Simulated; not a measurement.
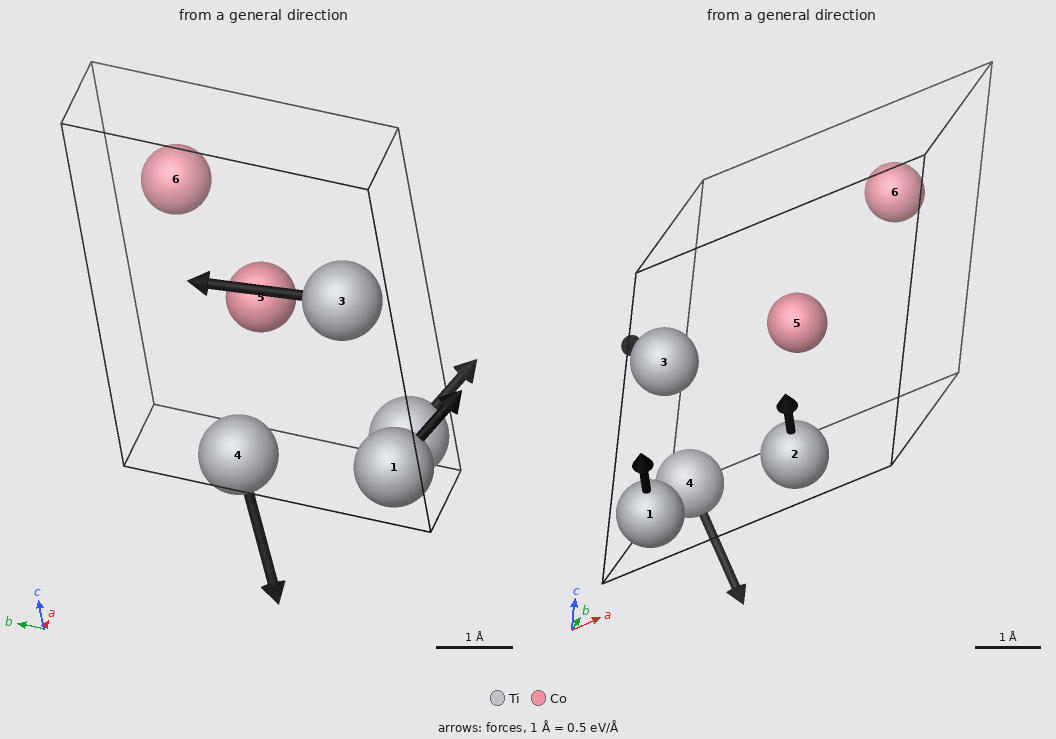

Drawn in the spheres-only manner and seen from two general directions. Lines trace the edges of the simulation cell. The arrows are the computed forces on the atoms.

System: Ti$_{2}$Co. Computational set-up: unnamed code, DFT PBEsol, scalar-relativistic, plane waves, PAW, plane-wave cutoff 420 eV, the zone sampled with 12×12×12 points, Gaussian smearing of 0.15 eV, collinear spins.

Is the structure at rest?

No. The atoms still feel forces of up to about 0.79 eV/Å, far above a usual threshold of 0.01 to 0.03 eV/Å.

Which atom is furthest from force balance?

Ti3 and Ti4, about 0.79 eV/Å.

The structure was taken from a structure as deposited in the Crystallography Open Database. The cell was then strained or its atoms displaced on purpose. It was run through an electronic-structure code as a DFT input.

The PBEsol single point behind this (6 atoms in its input) needed 2.5 min (wall time) on 2 threads of Intel Xeon 6975P-C (Granite Rapids), with a peak memory of 1.8 GiB. The host was shared, so the time is rough. The program was a development build.
